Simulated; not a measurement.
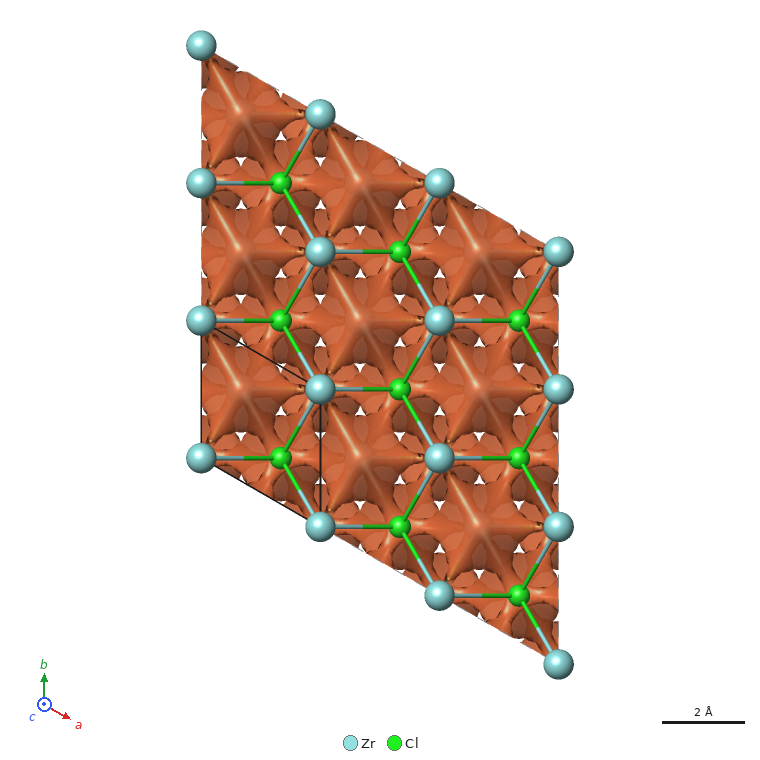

Crystal voids of ZrCl₂ (R3m): the orange surface encloses the regions where the procrystal electron density, the sum of the densities of spherically averaged neutral Hartree-Fock atoms, is below 0.005 e/bohr³ (3×3×1 cells, view along the c axis). No self-consistent density enters. Pale faces close the region where the drawn box cuts it. From Rb on the atoms have core potentials, so only their outer electrons count. The usual level for crystal voids is 0.002 e/bohr³; this crystal has almost no region below it, so a higher level is used, which marks the interstitial space of lowest density.

Source of the atomic positions: a calculation's input that goes back to an entry of the Crystallography Open Database (an earlier step may have relaxed or displaced it).

```
Zr Cl
1.0
     3.38200    0.00000    0.00000
    -1.69100    2.92890    0.00000
     0.00000    0.00000   19.38000
Zr Cl
3 6
Cartesian
  0.0000 0.0000 0.0000
  1.6910 0.9763 6.4600
  0.0000 1.9526 12.9200
  0.0000 1.9526 4.7610
  1.6910 0.9763 1.6925
  0.0000 0.0000 11.2210
  0.0000 1.9526 8.1525
  1.6910 0.9763 17.6810
  0.0000 0.0000 14.6125
```

**What share of the cell is void by this measure?**

The voids take about 6.1 % of the cell (12 Å³ of 192.0 Å³) and are bounded by about 54 Å² of surface per cell.

**What shape does the empty space take in three dimensions?**

Where they connect, they form a two-dimensional network in layers parallel to (001).

**How low does the density fall, and where?**

To about 0.0022 e/bohr³ near 0.00, 0.00, 0.17 (fractional), 2.5 Å from the nearest nucleus.

**At what density do the voids first join through the crystal?**

At about 0.0045 e/bohr³, as a two-dimensional network in layers parallel to (001).

Run time: the run behind this (3 atoms in its input) took 2.3 min on one thread (processor not recorded). The program was a development build.
